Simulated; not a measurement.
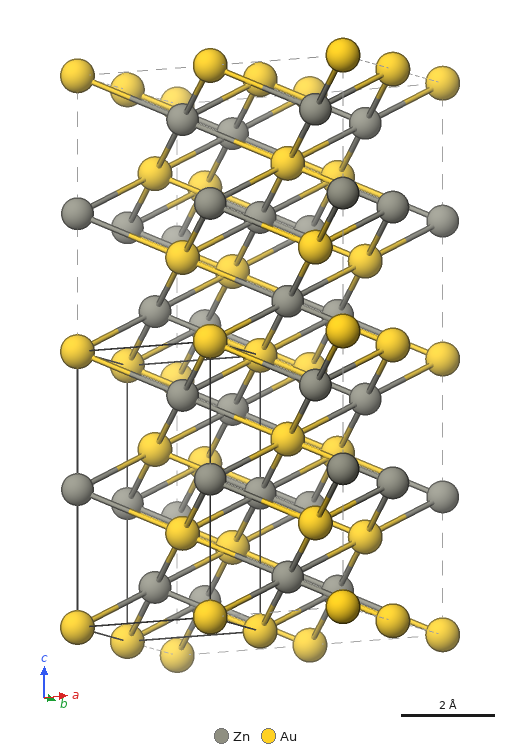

Ball-and-stick drawing of the structure, looking from a general direction. 2×2×2 cells are drawn; the solid outline is the conventional unit cell. Cell: a = 4.077 Å, b = 4.077 Å, c = 5.975 Å, α = 90.00°, β = 90.00°, γ = 120.00°.

State composition, symmetry and coordination.

- Its composition is ZnAu.
- Its lattice is rhombohedral (trigonal R), its space group R-3m (No. 166).
- In the cell are 3 Zn, 3 Au, which makes 3 formula units.
- Each Zn atom is coordinated by six Au at about 2.6 Å. Au bonds to six Zn at about 2.6 Å.
- The bonds build a three-dimensional framework.

It goes back to a structure as deposited in the Crystallography Open Database. The cell was then strained or its atoms displaced on purpose. It was the input of a calculation with the program.

At this level of theory the cell isn't at rest (compressed, at 25 GPa), so its distances can differ from those at equilibrium, the more so the softer the solid.

Run time: the PBE single point behind this (2 atoms in its input) took 4.9 s of wall time on one thread (processor not recorded). The program was a development build.
